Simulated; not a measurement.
CuO: single-point calculation (part 1 of 3)

System: CuO (4 atoms in the cell).
Method: DFT PBE+U, scalar-relativistic, plane waves, PAW, Ueff = 7 eV on Cu atom 1 d; Ueff = 7 eV on Cu atom 2 d, spin-polarised.

The structure derives from an entry of the Crystallography Open Database. It belongs to a series of runs on one base structure; here: random orbitals: random, high filling. Figures and captions count atoms from 1; the log counts them from 0 in places.

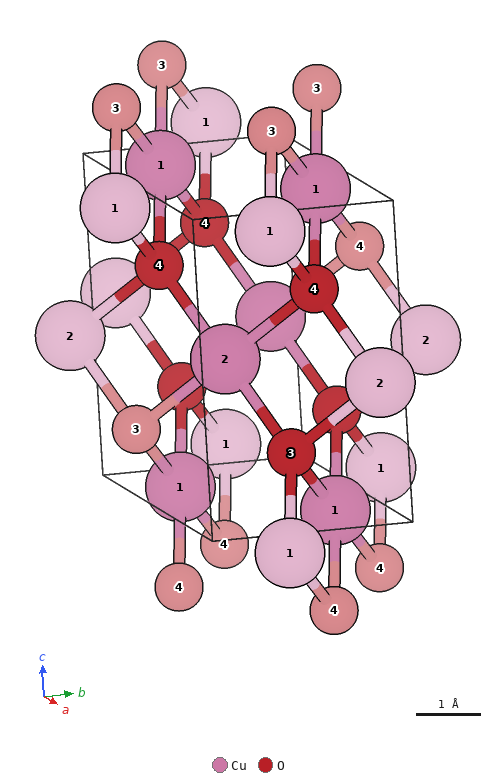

Figure 1. The structure as given in the input (ball-and-stick view of the cell 2 times as large as that of the calculation, set on its symmetry axes, seen slightly off an axis; neighbours outside the cell are drawn fainter; atoms are numbered from 1 in the order of the input).

Key numbers

```tsv
quantity	value
outcome	converged
space group (tolerance 0.01 Å)	C2/c (15)
electrons treated	50
free energy	−14379.9001 eV
Fermi energy	11.901 eV
gap on the k-point mesh	0.81 eV
net moment of the cell	0.00 μB
integrated absolute moment	1.55 μB
pressure	8.60 GPa
largest force (length of the vector)	0.041 eV/Å
hardware	2 threads of Arm Neoverse V2, 24 GiB of memory available, shared host
wall time	33 s (CPU time 65 s)
peak memory	0.52 GiB
```

Warnings of the run: the typed occupations were not kept; the occupation matrices lower the symmetry. The cell is under a pressure of 8.6 GPa at this level, so it is not at its volume of zero pressure.

The input
```yaml
crystal:
  lattice:
    - [2.34184962, -1.71129972, 0.0]
    - [2.34184962, 1.71129972, 0.0]
    - [-0.85002986, 0.0, 5.05786919]
  atoms:
    - { symbol: Cu, position: [0.0, 0.5, 0.0], spin: 1.0 }
    - { symbol: Cu, position: [0.5, 0.0, 0.5], spin: -1.0 }
    - { symbol: O, position: [0.5816, 0.4184, 0.25] }
    - { symbol: O, position: [0.4184, 0.5816, 0.75] }
basis:
  ecutwfc: 420
  ecutrho_ratio: 4
kpoints:
  mp_grid: { grid: [7, 7, 4] }
hamiltonian:
  xc: pbe
  hubbard:
    sites:
      - { site: 0, l: d, u_eff: 7.0, starting_ns: [{ spin: up, occupation_matrix: s0up }, { spin: down, occupation_matrix: s0down }] }
      - { site: 1, l: d, u_eff: 7.0, starting_ns: [{ spin: up, occupation_matrix: s1up }, { spin: down, occupation_matrix: s1down }] }
    occupation_matrices:
      s0up:
        matrix:
          - [0.97, 0.0, 0.0, 0.0, 0.0]
          - [0.0, 0.97, 0.0, 0.0, 0.0]
          - [0.0, 0.0, 0.97, 0.0, 0.0]
          - [0.0, 0.0, 0.0, 0.97, 0.0]
          - [0.0, 0.0, 0.0, 0.0, 0.97]
      s0down:
        matrix:
          - [0.87905, -0.20537, -0.17603, -0.00293, -0.07041]
          - [-0.20537, 0.50626, -0.39749, -0.00662, -0.159]
          - [-0.17603, -0.39749, 0.62929, -0.00568, -0.13628]
          - [-0.00293, -0.00662, -0.00568, 0.96991, -0.00227]
          - [-0.07041, -0.159, -0.13628, -0.00227, 0.91549]
      s1up:
        matrix:
          - [0.76864, -0.04815, 0.12257, 0.25827, -0.25827]
          - [-0.04815, 0.95849, 0.02931, 0.06176, -0.06176]
          - [0.12257, 0.02931, 0.89539, -0.15721, 0.15721]
          - [0.25827, 0.06176, -0.15721, 0.63874, 0.33126]
          - [-0.25827, -0.06176, 0.15721, 0.33126, 0.63874]
      s1down:
        matrix:
          - [0.97, 0.0, 0.0, 0.0, 0.0]
          - [0.0, 0.97, 0.0, 0.0, 0.0]
          - [0.0, 0.0, 0.97, 0.0, 0.0]
          - [0.0, 0.0, 0.0, 0.97, 0.0]
          - [0.0, 0.0, 0.0, 0.0, 0.97]
    ns_hold: { iters: 12 }
scf:
  occupations: { method: gaussian, width: 0.05 }
  lower_state_search: "off"
  max_iter: 150
output:
  forces: true
  stress: true
  eigenvalues: true
  populations: true
  hubbard: { sites: [{ site: 0, l: d }, { site: 1, l: d }] }
  write_density: true
  write_potential: true
  elf: true
  volumetric_format: npy
magnetization:
  spin_polarized: true
```

Command:
```bash
dft run input.yaml --threads 2 --pin off --max-ram 3072MiB --backend cpu --events-out ev --progress --plain --runs-dir out
```

Log
```
Warning: crystal.symmetry: narrowed to the stabiliser of the occupation matrices — unitary ops 2 → 2, anti-unitary 2 → 0; lowered by the specified shells (site 0, l: d), (site 1, l: d); largest admitted image defect 4.4e-16, smallest excluded 4.5e-1 — at a splitting's scale: the group the occupation matrices' own texture admits
Cu: projections on atomic orbitals take those of the free atom [Ne] 3s2 3p6 3d10 4s1, of charge +0.00 (hamiltonian.pseudopotentials.projection_atoms); the dataset's partial waves leave at most 2.0e-6 of an orbital's norm unspanned inside its sphere
O: projections on atomic orbitals take those of the free atom [He] 2s2 2p4, of charge +0.00 (hamiltonian.pseudopotentials.projection_atoms); the dataset's partial waves leave at most 1.9e-8 of an orbital's norm unspanned inside its sphere
Engine: dft, aarch64-unknown-linux-gnu
Pseudopotentials: kind: paw
Pseudopotential: Cu, paw, valence charge 19, recommended cutoff 420 eV (normal), Cu.paw
Pseudopotential: O, paw, valence charge 6, recommended cutoff 420 eV (normal), O.paw
Functional definition: PBE
  parameter kappa = 0.804
  parameter beta = 0.06672455060314922
  exchange = pbe_x(kappa = kappa, mu = beta*pi^2/3)
  correlation = pbe_c(beta = beta)
Crystal: 4 atoms, lattice volume = 40.540 Å³
Basis set: ecut = 420 eV, 787 PW (Γ), exchange–correlation on 40×40×72 points (8 copies of the dense FFT grid, shifted against one another)
Bands: 32, of which v1, the nominal top of the filled ones, is band 25 counted from 1 (24 counted from 0)
Symmetry: 2 space group operations
Space group: P-1 (ITA 2), of the structure as read, at distance tolerance 3.4e-5 Å
Magnetic group: BNS 15.89 (UNI 96), of the structure as read, at distance tolerance 3.4e-5 Å
k-points: 99 of 196
Non-local potential: Cu, projectors of the file, l = 0: 3, l = 1: 2, l = 2: 3, l = 3: 1
Non-local potential: O, projectors of the file, l = 0: 2, l = 1: 2, l = 2: 1
PAW form: soft (Blöchl's): semilocal exchange-correlation on the pseudo side does not see the compensation charge
PAW one-centre angular grid: Cu, 590 points (default); XC on 64 Gauss nodes
PAW one-centre angular grid: O, 110 points (default); XC on 64 Gauss nodes
Initial density: superposition of atomic densities (chi_scale 0.1, normalization cell, long waves kept (reshape's long-wave potential 0.00 eV rms))
Starting moments: Σ|m| = 2 μB on 2 of 4 sites
Starting magnetic order: altermagnet, d-wave, bulk spin-momentum locking; spin-degenerate plane through Γ normal to [1 -1 0] of the run's lattice
Initial wavefunctions: pseudopotential atomic-orbital guess
Functional: x = pbe(κ = 0.804, μ = 0.2195149727645171), c = pbe(β = 0.06672455060314922)
```
